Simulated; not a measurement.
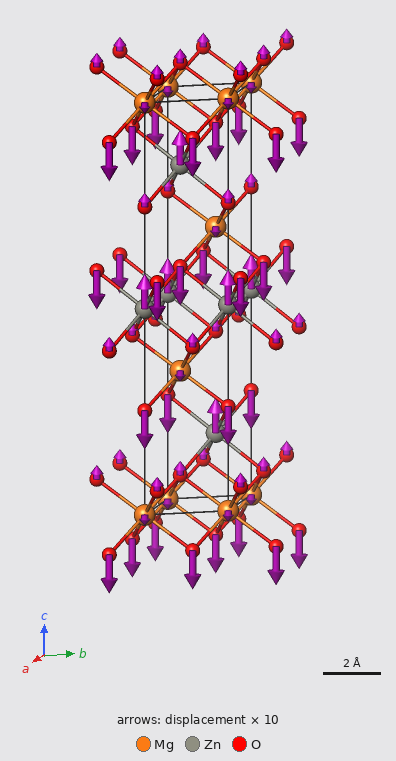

A symmetric starting cell of MgZnO2. The purple arrows show how the atoms are displaced (without the part that the change of the cell carries along), magnified 10 times. Besides, the cell is strained by 0.0 % along c and −6.0 % across it (volume −11.6 %). A ball-and-stick model of the conventional cell (3 times the calculation's cell), seen slightly off an axis. Lengths and directions refer to the drawn axes.

Level of theory: DFT PBEsol, scalar-relativistic, plane waves, PAW. Set-up: plane-wave cutoff 420 eV; k-point mesh 12 × 12 × 12; occupations gaussian; smearing width 0.02 eV; no spin polarisation.

Q: Describe the displacements and the computed response.

A: Atoms are displaced by up to 0.14 Å (root mean square over those that move 0.10 Å) relative to the cell: Mg 0.04 Å along −c, Zn 0.13 Å along +c. No relaxation follows. The starting cell wasn't computed here and needn't be at equilibrium, so pressure and forces aren't due to the change alone. The pressure is 21.8 GPa (not all of it need come from the change, since the unchanged cell can be under pressure at this level too). The principal stresses (compression positive) are 5.9 GPa along c and 29.8 GPa across it. The largest force is 3.1 eV/Å, on the Zn atom, along −c. The forces point straight back along the displacements (cosine −0.98). Some distances before and after: O–Zn 2.174 → 1.938 to 2.138 Å, Mg–O 2.124 → 2.093 to 2.099 Å. The space group (tolerance 0.01 Å) goes from R-3m (No. 166) to R3m (No. 160).

The PBEsol single point behind this (4 atoms in its input) took 8.2 s of wall time on one thread (processor not recorded). The command was `dft run input.yaml --threads 1 --pin off --max-ram 1331MiB --backend cpu --events-out ev --progress --plain --runs-dir out`. The program was a development build.
